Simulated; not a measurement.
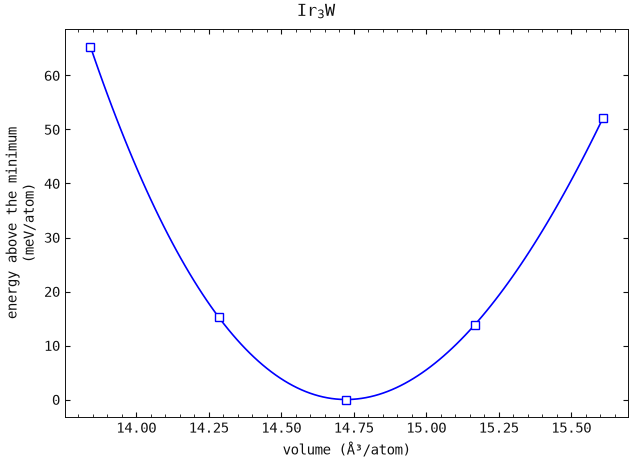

The picture above shows the energy above the minimum against volume for Ir₃W, space group P6_3/mmc (No. 194).

Structure:
```cif
data_structure
_symmetry_space_group_name_H-M 'P 1'
_symmetry_Int_Tables_number 1
_cell_length_a 5.5443
_cell_length_b 5.5443
_cell_length_c 4.4252
_cell_angle_alpha 90.000
_cell_angle_beta 90.000
_cell_angle_gamma 120.000
_cell_volume 117.80
loop_
_atom_site_label
_atom_site_type_symbol
_atom_site_fract_x
_atom_site_fract_y
_atom_site_fract_z
_atom_site_occupancy
Ir1 Ir 0.66713 0.83356 0.75000 1
Ir2 Ir 0.33287 0.16644 0.25000 1
Ir3 Ir 0.83356 0.16644 0.25000 1
Ir4 Ir 0.16644 0.33287 0.75000 1
Ir5 Ir 0.16644 0.83356 0.75000 1
Ir6 Ir 0.83356 0.66713 0.25000 1
W1 W 0.66667 0.33333 0.75000 1
W2 W 0.33333 0.66667 0.25000 1
```

Computed with an electronic-structure code: third-order Birch-Murnaghan fit to density functional energies at scaled volumes of the given relaxed cell, shape and atoms relaxed at each volume (as far as symmetry leaves them free); energies count from the fitted minimum; plane waves with PAW datasets, Γ-centred k mesh. Level: PBE, no spin polarisation.

wave cutoff 420 eV; k mesh 12×12×8; occupations Gaussian; smearing width 0.1 eV.

From this curve and the settings, what does the calculation give for the pressure at the same points?

The pressure falls from 25.25 GPa at volume 13.842 Å³/atom to −17.75 GPa at 15.609 Å³/atom, and changes sign near 14.72 Å³/atom.

| volume (Å³/atom) | pressure (GPa) |
| --- | --- |
| 13.842 | 25.25 |
| 14.284 | 11.51 |
| 14.725 | −0.02 |
| 15.167 | −9.68 |
| 15.609 | −17.75 |

Wall time of the runs with 8 atoms in the input, where recorded: PBE cell relaxation, 2.2 min; PBE fixed-volume relaxation (4 runs), 2.1 to 2.7 min each. They ran on one thread of Intel Xeon Platinum 8488C (Sapphire Rapids). Launch command: `dft run input.yaml --threads 1 --pin off --max-ram 2560MiB --backend cpu --events-out ev --progress --plain --runs-dir out`. Each time covers all that its run computed. The hosts were shared with other jobs. The program was a development build.
